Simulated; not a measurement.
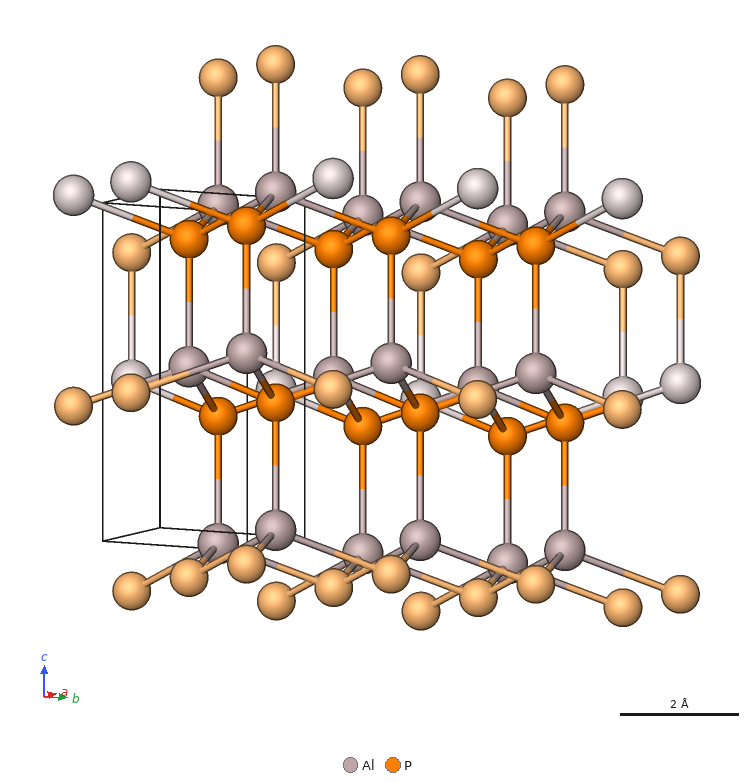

*The input geometry (ball-and-stick view of the cell of the calculation, repeated 2 × 3 × 1, seen at an oblique angle; neighbours outside the cell are drawn fainter).*

Near neighbours in the crystal (not all of them lie inside the picture): Al has 4 P at 2.17 to 2.18 Å; P has 4 Al at 2.17 to 2.18 Å.

Run report: AlP, geometry relaxation (part 1 of 2)

The run: geometry relaxation of AlP (P6₃mc, 4 atoms in the cell). Method and program: DFT r2SCAN, scalar-relativistic, plane waves, PAW, no spin polarisation.

The structure was made by swapping elements on the sites of another compound; it need not be a known phase. It belongs to a series of runs on one base structure; here: Ga -> Al, N -> P on all its sites, cell and atoms relaxed.

Input file:
```yaml
crystal:
  lattice:
    - [3.5448729784, 0.0, 0.0]
    - [-1.7724364892, 3.0699500525, 0.0]
    - [0.0, 0.0, 5.772724985]
  atoms:
    - { symbol: Al, position: [0.6666666667, 0.3333333333, 0.4991072756] }
    - { symbol: Al, position: [0.3333333333, 0.6666666667, 0.9991072756] }
    - { symbol: P, position: [0.6666666667, 0.3333333333, 0.8758927244] }
    - { symbol: P, position: [0.3333333333, 0.6666666667, 0.3758927244] }
basis:
  ecutwfc: 500
kpoints:
  mp_grid: { grid: [6, 6, 4] }
hamiltonian:
  xc: r2scan
scf:
  occupations: { method: gaussian, width: 0.1 }
output:
  forces: true
  stress: true
  eigenvalues: true
relax:
  adjacent_minimum: "off"
  f_tol: 0.05
  max_steps: 60
  cell: { stress_tol: 0.5 }
```

Machine: 1 thread of Arm Neoverse V1, 24 GiB of memory available, shared host.

Run as:
```bash
dft run input.yaml --threads 1 --pin off --max-ram 2560MiB --backend cpu --events-out ev --progress --plain --runs-dir out
```

Output:
```
Engine: dft, aarch64-unknown-linux-gnu
Pseudopotentials: kind: paw
Pseudopotential: Al, paw, valence charge 3, recommended cutoff 500 eV (meta_gga), Al.paw
Pseudopotential: P, paw, valence charge 5, recommended cutoff 500 eV (meta_gga), P.paw
Functional definition: r2SCAN
  parameter k0 = 0.174
  parameter k1 = 0.065
  parameter a1 = 4.9479
  exchange = r2scan_x(k0 = k0, k1 = k1, a1 = a1)
  correlation = r2scan_c
Crystal: 4 atoms, lattice volume = 62.822 Å³
Basis set: ecut = 500 eV, 1641 PW (Γ), exchange–correlation on 108×108×180 points (64 copies of the dense FFT grid, shifted against one another)
Bands: 12, of which v1, the nominal top of the filled ones, is band 8 counted from 1 (7 counted from 0)
Symmetry: 12 space group operations
Space group: P63mc (ITA 186), of the structure as read, at distance tolerance 4.0e-5 Å
k-points: 21 of 144 (time reversal used)
Non-local potential: Al, projectors of the file, l = 0: 2, l = 1: 2, l = 2: 1
Non-local potential: P, projectors of the file, l = 0: 2, l = 1: 2, l = 2: 2
PAW form: soft (Blöchl's): semilocal exchange-correlation on the pseudo side does not see the compensation charge
PAW frozen core: Al, regenerated for the run's functional (the file was generated under x = pbe(κ = 0.804, μ = 0.2195149727645171), c = pbe(β = 0.06672455060314922))
PAW frozen core: P, regenerated for the run's functional (the file was generated under x = pbe(κ = 0.804, μ = 0.2195149727645171), c = pbe(β = 0.06672455060314922))
PAW one-centre angular grid: Al, 302 points (default); XC on 160 Gauss nodes
PAW one-centre angular grid: P, 302 points (default); XC on 160 Gauss nodes
Initial density: superposition of atomic densities (neutral atoms: chi_scale 0, normalization atom), corrected by the library's trained network
Initial wavefunctions: pseudopotential atomic-orbital guess
Functional: x = r2scan, c = r2scan; τ floored in thin density (d = 2e-4 eV/Å³)
SCF iter   1: F=—  HF=-2599.973145 eV  |F-HF|=—  |Δ(HF+E_count)|=         —  Δρ=3.54e-3  dr2=5.02e-3  dr2_τ=6.69e-2  ethr=1.77e-3  ⟨swp⟩=6.8  Hψ=1994  notcnv=0
preconditioner: auto → none  [insulator: Δε(μ)=1.695 eV  Ē_g=10.053 eV  σ=0.100 eV  W_gap=1.00  n_scr=8 (ndim 8)  ℏωp=18.7 eV  f_vac=0.000  D(μ)=0.00/eV (n_scr^D=0)  ε∞_Penn≈4.5]
SCF iter   2: F=—  HF=-2600.081475 eV  |F-HF|=—  |Δ(HF+E_count)|=   1.08e-1  Δρ=2.60e-3  dr2=3.04e-3  dr2_τ=6.70e-5  ethr=3.14e-5  ⟨swp⟩=2.7  Hψ=713  notcnv=0
SCF iter   3: F=—  HF=-2600.081874 eV  |F-HF|=—  |Δ(HF+E_count)|=   3.99e-4  Δρ=1.14e-3  dr2=1.13e-3  dr2_τ=2.03e-5  ethr=1.90e-5  ⟨swp⟩=2.0  Hψ=420  notcnv=0
SCF iter   4: F=—  HF=-2600.082037 eV  |F-HF|=—  |Δ(HF+E_count)|=   1.63e-4  Δρ=5.68e-4  dr2=2.55e-4  dr2_τ=1.88e-6  ethr=7.07e-6  ⟨swp⟩=2.4  Hψ=425  notcnv=0
SCF iter   5: F=—  HF=-2600.082060 eV  |F-HF|=—  |Δ(HF+E_count)|=   2.31e-5  Δρ=2.75e-5  dr2=6.74e-7  dr2_τ=1.70e-8  ethr=1.60e-6  ⟨swp⟩=2.0  Hψ=406  notcnv=0
SCF iter   6: F=—  HF=-2600.082058 eV  |F-HF|=—  |Δ(HF+E_count)|=   2.06e-6  Δρ=9.43e-6  dr2=5.68e-8  dr2_τ=9.71e-10  ethr=6.25e-10  ⟨swp⟩=8.9  Hψ=1759  notcnv=0
SCF iter   7: F=-2600.082058 eV  HF=-2600.082058 eV  |F-HF|=3.71e-9  |Δ(HF+E_count)|=   4.79e-8  Δρ=4.80e-6  dr2=1.58e-8  dr2_τ=1.46e-10  ethr=3.55e-10  ⟨swp⟩=2.8  Hψ=954  notcnv=0
SCF 1 converged in 7 iterations: F = -2600.082058 eV  dr2 = 1.58e-8
  greatest PAW one-centre occupation: 0.795 electrons in one spin orbital (limit 2), on the P atom at site 2 (counted from 0), in its partial waves of l = 0
relax step   1: F+E_penalty+E_count = -2600.08205782 eV  Δ(F+E_penalty+E_count) = +0.000e0 eV  max|allowed force component| = 5.440e-2 eV/Å  Δτ_max = 0.0000 Å  P = +41.567 GPa  Ω = 62.822 Å³  (7 SCF iters, dr2 threshold 1.00e-7 eV, accepted)
Crystal: 4 atoms, lattice volume = 71.966 Å³
Basis set: ecut = 500 eV, 1811 PW (Γ), exchange–correlation on 108×108×180 points (64 copies of the dense FFT grid, shifted against one another)
Initial density: handed on by an earlier stage of this run
Initial wavefunctions: those handed on with the density
iter 1 solved again at ethr=5.44e-4 eV; its pass at ethr=3.10e-3 eV (dr2=8.70e-2 eV) is discarded
SCF iter   1: F=—  HF=-2601.556837 eV  |F-HF|=—  |Δ(HF+E_count)|=         —  Δρ=8.44e-3  dr2=8.51e-2  dr2_τ=2.86e-2  ethr=5.44e-4  ⟨swp⟩=1.8  Hψ=2150  notcnv=0
preconditioner: auto → none  [insulator: Δε(μ)=2.074 eV  Ē_g=9.476 eV  σ=0.100 eV  W_gap=1.00  n_scr=10 (ndim 8)  ℏωp=17.5 eV  f_vac=0.000  D(μ)=0.00/eV (n_scr^D=0)  ε∞_Penn≈4.4]
SCF iter   2: F=—  HF=-2601.649942 eV  |F-HF|=—  |Δ(HF+E_count)|=   9.31e-2  Δρ=3.68e-3  dr2=1.20e-2  dr2_τ=1.99e-4  ethr=5.32e-4  ⟨swp⟩=2.7  Hψ=512  notcnv=0
SCF iter   3: F=—  HF=-2601.649497 eV  |F-HF|=—  |Δ(HF+E_count)|=   4.45e-4  Δρ=5.69e-4  dr2=1.52e-4  dr2_τ=1.11e-5  ethr=7.51e-5  ⟨swp⟩=2.4  Hψ=421  notcnv=0
SCF iter   4: F=—  HF=-2601.649579 eV  |F-HF|=—  |Δ(HF+E_count)|=   8.27e-5  Δρ=1.08e-4  dr2=6.40e-6  dr2_τ=1.88e-7  ethr=9.51e-7  ⟨swp⟩=2.3  Hψ=386  notcnv=0
SCF iter   5: F=-2601.649584 eV  HF=-2601.649584 eV  |F-HF|=7.74e-8  |Δ(HF+E_count)|=   4.38e-6  Δρ=1.84e-5  dr2=2.12e-7  dr2_τ=7.00e-9  ethr=2.50e-9  ⟨swp⟩=9.6  Hψ=1647  notcnv=0
SCF 2 converged in 5 iterations: F = -2601.649584 eV  dr2 = 2.12e-7
  greatest PAW one-centre occupation: 0.783 electrons in one spin orbital (limit 2), on the P atom at site 3 (counted from 0), in its partial waves of l = 0
relax step   2: F+E_penalty+E_count = -2601.64958375 eV  Δ(F+E_penalty+E_count) = -1.568e0 eV  max|allowed force component| = 3.289e-2 eV/Å  Δτ_max = 0.0031 Å  P = +15.831 GPa  Ω = 71.966 Å³  energy of the carried Pulay correction = -8.570e-4 eV  (5 SCF iters, dr2 threshold 4.00e-7 eV, accepted)
Crystal: 4 atoms, lattice volume = 79.021 Å³
Basis set: ecut = 500 eV, 1973 PW (Γ), exchange–correlation on 108×108×180 points (64 copies of the dense FFT grid, shifted against one another)
iter 1 solved again at ethr=2.27e-4 eV; its pass at ethr=3.10e-3 eV (dr2=3.63e-2 eV) is discarded
SCF iter   1: F=—  HF=-2602.019977 eV  |F-HF|=—  |Δ(HF+E_count)|=         —  Δρ=5.08e-3  dr2=3.53e-2  dr2_τ=1.11e-2  ethr=2.27e-4  ⟨swp⟩=1.9  Hψ=2160  notcnv=0
preconditioner: auto → none  [insulator: Δε(μ)=2.225 eV  Ē_g=9.153 eV  σ=0.100 eV  W_gap=1.00  n_scr=10 (ndim 8)  ℏωp=16.7 eV  f_vac=0.000  D(μ)=0.00/eV (n_scr^D=0)  ε∞_Penn≈4.3]
SCF iter   2: F=—  HF=-2602.066213 eV  |F-HF|=—  |Δ(HF+E_count)|=   4.62e-2  Δρ=2.28e-3  dr2=5.17e-3  dr2_τ=6.79e-5  ethr=2.21e-4  ⟨swp⟩=2.2  Hψ=490  notcnv=0
SCF iter   3: F=—  HF=-2602.066223 eV  |F-HF|=—  |Δ(HF+E_count)|=   1.00e-5  Δρ=3.37e-4  dr2=6.98e-5  dr2_τ=6.05e-6  ethr=3.23e-5  ⟨swp⟩=2.0  Hψ=421  notcnv=0
SCF iter   4: F=—  HF=-2602.066258 eV  |F-HF|=—  |Δ(HF+E_count)|=   3.49e-5  Δρ=7.75e-5  dr2=3.00e-6  dr2_τ=8.74e-8  ethr=4.36e-7  ⟨swp⟩=2.8  Hψ=445  notcnv=0
SCF iter   5: F=-2602.066260 eV  HF=-2602.066260 eV  |F-HF|=2.16e-8  |Δ(HF+E_count)|=   2.39e-6  Δρ=6.51e-6  dr2=2.21e-8  dr2_τ=8.63e-10  ethr=2.50e-9  ⟨swp⟩=8.3  Hψ=1576  notcnv=0
SCF 3 converged in 5 iterations: F = -2602.066260 eV  dr2 = 2.21e-8
  greatest PAW one-centre occupation: 0.778 electrons in one spin orbital (limit 2), on the P atom at site 3 (counted from 0), in its partial waves of l = 0
relax step   3: F+E_penalty+E_count = -2602.06626006 eV  Δ(F+E_penalty+E_count) = -4.167e-1 eV  max|allowed force component| = 1.638e-2 eV/Å  Δτ_max = 0.0043 Å  P = +3.944 GPa  Ω = 79.021 Å³  energy of the carried Pulay correction = -1.403e-3 eV  (5 SCF iters, dr2 threshold 4.00e-7 eV, accepted)
Crystal: 4 atoms, lattice volume = 81.683 Å³
Basis set: ecut = 500 eV, 2069 PW (Γ), exchange–correlation on 108×108×180 points (64 copies of the dense FFT grid, shifted against one another)
iter 1 solved again at ethr=2.45e-5 eV; its pass at ethr=3.10e-3 eV (dr2=3.92e-3 eV) is discarded
SCF iter   1: F=—  HF=-2602.097412 eV  |F-HF|=—  |Δ(HF+E_count)|=         —  Δρ=1.67e-3  dr2=3.95e-3  dr2_τ=1.22e-3  ethr=2.45e-5  ⟨swp⟩=2.2  Hψ=2048  notcnv=0
preconditioner: auto → none  [insulator: Δε(μ)=2.278 eV  Ē_g=9.057 eV  σ=0.100 eV  W_gap=1.00  n_scr=10 (ndim 8)  ℏωp=16.4 eV  f_vac=0.000  D(μ)=0.00/eV (n_scr^D=0)  ε∞_Penn≈4.3]
SCF iter   2: F=—  HF=-2602.103420 eV  |F-HF|=—  |Δ(HF+E_count)|=   6.01e-3  Δρ=7.66e-4  dr2=6.06e-4  dr2_τ=7.10e-6  ethr=2.45e-5  ⟨swp⟩=2.0  Hψ=415  notcnv=0
SCF iter   3: F=—  HF=-2602.103447 eV  |F-HF|=—  |Δ(HF+E_count)|=   2.75e-5  Δρ=1.09e-4  dr2=8.13e-6  dr2_τ=7.14e-7  ethr=3.79e-6  ⟨swp⟩=2.2  Hψ=424  notcnv=0
SCF iter   4: F=—  HF=-2602.103451 eV  |F-HF|=—  |Δ(HF+E_count)|=   3.79e-6  Δρ=2.72e-5  dr2=3.91e-7  dr2_τ=1.19e-8  ethr=2.50e-9  ⟨swp⟩=8.5  Hψ=1589  notcnv=0
SCF iter   5: F=-2602.103451 eV  HF=-2602.103451 eV  |F-HF|=1.44e-9  |Δ(HF+E_count)|=   2.27e-7  Δρ=3.23e-6  dr2=1.49e-8  dr2_τ=1.48e-10  ethr=2.45e-9  ⟨swp⟩=2.7  Hψ=992  notcnv=0
SCF 4 converged in 5 iterations: F = -2602.103451 eV  dr2 = 1.49e-8
  greatest PAW one-centre occupation: 0.776 electrons in one spin orbital (limit 2), on the P atom at site 2 (counted from 0), in its partial waves of l = 0
relax step   4: F+E_penalty+E_count = -2602.10345123 eV  Δ(F+E_penalty+E_count) = -3.719e-2 eV  max|allowed force component| = 7.796e-3 eV/Å  Δτ_max = 0.0017 Å  P = +0.644 GPa  Ω = 81.683 Å³  energy of the carried Pulay correction = -1.589e-3 eV  (5 SCF iters, dr2 threshold 4.00e-7 eV, accepted)
Crystal: 4 atoms, lattice volume = 82.224 Å³
iter 1 solved again at ethr=1.03e-6 eV; its pass at ethr=3.10e-3 eV (dr2=1.64e-4 eV) is discarded
SCF iter   1: F=—  HF=-2602.104343 eV  |F-HF|=—  |Δ(HF+E_count)|=         —  Δρ=3.43e-4  dr2=1.66e-4  dr2_τ=4.76e-5  ethr=1.03e-6  ⟨swp⟩=2.5  Hψ=1918  notcnv=0
preconditioner: auto → none  [insulator: Δε(μ)=2.296 eV  Ē_g=9.043 eV  σ=0.100 eV  W_gap=1.00  n_scr=10 (ndim 8)  ℏωp=16.4 eV  f_vac=0.000  D(μ)=0.00/eV (n_scr^D=0)  ε∞_Penn≈4.3]
SCF iter   2: F=—  HF=-2602.104582 eV  |F-HF|=—  |Δ(HF+E_count)|=   2.39e-4  Δρ=1.55e-4  dr2=2.46e-5  dr2_τ=2.85e-7  ethr=1.03e-6  ⟨swp⟩=2.0  Hψ=411  notcnv=0
SCF iter   3: F=—  HF=-2602.104584 eV  |F-HF|=—  |Δ(HF+E_count)|=   1.79e-6  Δρ=2.43e-5  dr2=4.11e-7  dr2_τ=2.91e-8  ethr=1.54e-7  ⟨swp⟩=2.3  Hψ=429  notcnv=0
SCF iter   4: F=-2602.104584 eV  HF=-2602.104584 eV  |F-HF|=9.61e-9  |Δ(HF+E_count)|=   1.96e-7  Δρ=5.89e-6  dr2=1.87e-8  dr2_τ=5.33e-10  ethr=2.50e-9  ⟨swp⟩=6.8  Hψ=1353  notcnv=0
SCF 5 converged in 4 iterations: F = -2602.104584 eV  dr2 = 1.87e-8
  greatest PAW one-centre occupation: 0.776 electrons in one spin orbital (limit 2), on the P atom at site 3 (counted from 0), in its partial waves of l = 0
```

The r2SCAN cell relaxation behind this (4 atoms in its input) took 37 s (wall time) on one thread of Arm Neoverse V1. The machine was shared with other jobs. The program was a development build.
